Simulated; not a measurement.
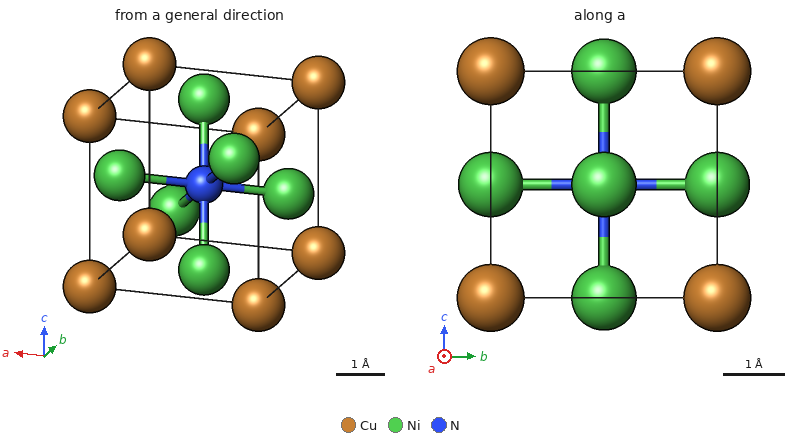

The crystal in a ball-and-stick representation, seen from a general direction and along the a axis. One conventional unit cell is outlined, and atoms on its boundary appear in each equivalent place.

Cell parameters: a = 3.74 Å, b = 3.74 Å, c = 3.74 Å, α = 90.00°, β = 90.00°, γ = 90.00°.

Q: Count the atoms and give the formula.

A: CuNi3N. The cell holds 1 Cu, 3 Ni, 1 N, counting shared atoms by their share.

Q: Which of the 230 space groups is it?

A: Pm-3m (No. 221), with Cu on 1a, Ni on 3c and N on 1b.

Q: Name the structure type.

A: Cubic antiperovskite.

Q: Describe the environment of the N atoms.

A: Six Ni in an octahedral arrangement at about 1.9 Å.

Q: How do the bonded atoms link up through the crystal?

A: The bonds build a three-dimensional framework; Cu atoms get no bond from the drawing's distance rule.

The initial geometry was a structure listed in the Materials Project. What is shown is the relaxed result from DFT PBE, scalar-relativistic, plane waves, PAW.

The PBE cell relaxation behind this (5 atoms in its input) took 32 s of wall time on one thread of Arm Neoverse V2, with a peak memory of 0.42 GiB. The host was shared, so the time is rough. The program was a development build.
